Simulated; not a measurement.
# MoSe₂ (slab): what the fields show

Input file:

```
crystal:
  lattice:
    - [6.5653716372, 0.0, 0.0]
    - [-3.2826858186, 5.6857786231, 0.0]
    - [0.0, 0.0, 19.3415934556]
  atoms:
    - { symbol: Se, position: [0.6666666667, 0.3333333333, 0.4136163868] }
    - { symbol: Se, position: [0.6666666667, 0.8333333333, 0.4136163868] }
    - { symbol: Se, position: [0.1666666667, 0.3333333333, 0.4136163868] }
    - { symbol: Se, position: [0.1666666667, 0.8333333333, 0.4136163868] }
    - { symbol: Mo, position: [0.5, 0.5, 0.4999436746] }
    - { symbol: Mo, position: [0.5, 0.0, 0.4999436746] }
    - { symbol: Mo, position: [0.0, 0.5, 0.4999436746] }
    - { symbol: Mo, position: [0.0, 0.0, 0.4999436746] }
    - { symbol: Se, position: [0.6666666667, 0.3333333333, 0.5863836132] }
    - { symbol: Se, position: [0.6666666667, 0.8333333333, 0.5863836132] }
    - { symbol: Se, position: [0.1666666667, 0.3333333333, 0.5863836132] }
    - { symbol: Se, position: [0.1666666667, 0.8333333333, 0.5863836132] }
basis:
  ecutwfc: 420
kpoints:
  mp_grid: { grid: [3, 3, 1] }
hamiltonian:
  xc: pbe
  dispersion: d3bj
scf:
  occupations: { method: gaussian, width: 0.05 }
output:
  forces: true
  eigenvalues: true
  write_density: true
  write_potential: true
  elf: true
  volumetric_format: npy
relax:
  adjacent_minimum: "off"
  f_tol: 0.03
  max_steps: 70
  constraints: [{ sites: [0, 1, 2, 3] }]
efield:
  axis: 3
  dipole_correction: true
  ramp_width: 0.04
```

Launched as:

```sh
dft run input.yaml --threads 4 --pin off --max-ram 10240MiB --backend cpu --events-out ev --progress --plain --runs-dir out
```

The fields are those of the relaxed geometry.

Computed without spin polarisation.

These are results of DFT PBE+D3(BJ), scalar-relativistic, plane waves, PAW, not measurements.

In a PAW calculation such maps are meaningful between the atoms, not at the nuclei.

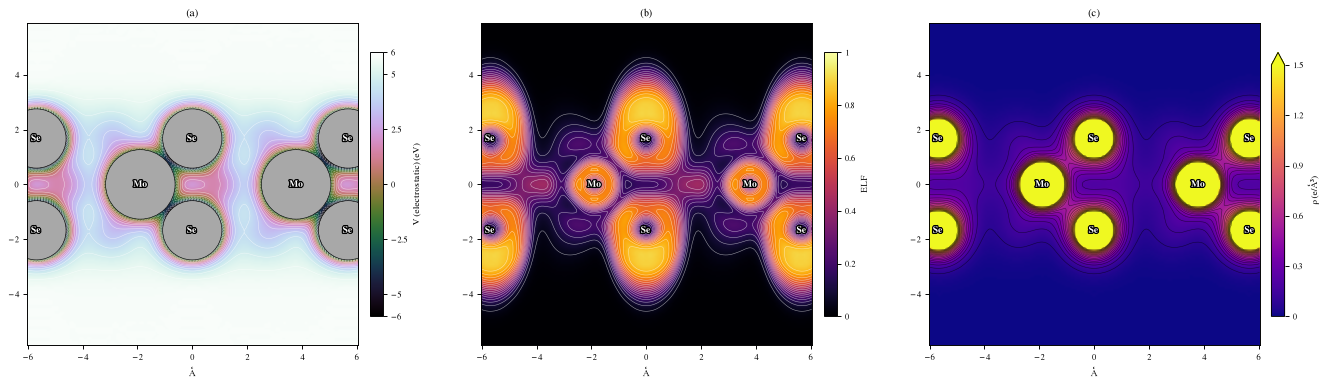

Figure 1. (a) electrostatic potential (local pseudopotential plus Hartree) felt by an electron; (b) electron localisation function; (c) valence charge density (pseudo) on the (110) plane of the calculation cell, a cut from vacuum to vacuum. Grey discs cover the atomic cores in the potential map.

Describe what can be read from this map.

Answer. Atoms in the plane: Se and Mo.
Mo–Se (2.53 Å): the density is about 0.53 e/Å³ at the midpoint; the ELF is about 0.50 at the midpoint.
The density dies away to nearly zero in the vacuum.
The features right at Mo lie inside the PAW spheres, where the map follows smoothed inner orbitals and isn't to be read closely.
Outside the cores the potential energy rises away from the atoms and is highest in the vacuum; its zero is arbitrary.

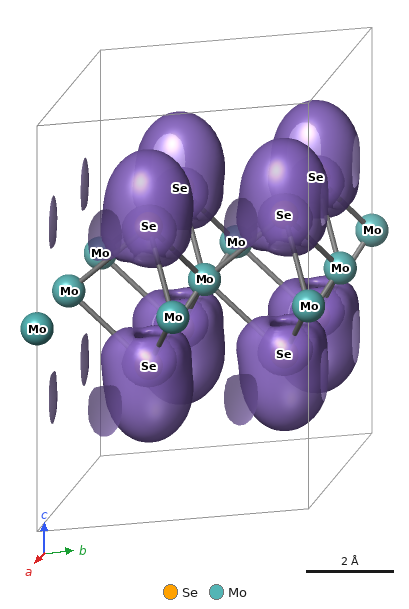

Figure 2. Isosurface of the electron localisation function at 0.7 (purple), seen slightly off an axis. Core shells and regions of very low density are left out. Sticks mark near contacts.

Identify the bonds, lone pairs and shells in this picture.

Answer. At this value the surface marks out eight regions wrapped around Se (the valence shell of each), counted in one cell of 12 atoms. Counts are for one cell; the picture repeats the cell along the surface.

Metal or insulator at this level of theory?

Answer. It is gapped, with a Kohn–Sham gap of 1.6 eV on the k-point mesh, an upper bound to the gap of this method.

Time and hardware: a run of the PBE+D3(BJ) relaxation behind this (12 atoms in its input) took 35 s on 4 threads of Arm Neoverse V1, with a peak memory of 1.3 GiB. The host was shared, and the program was a development build.
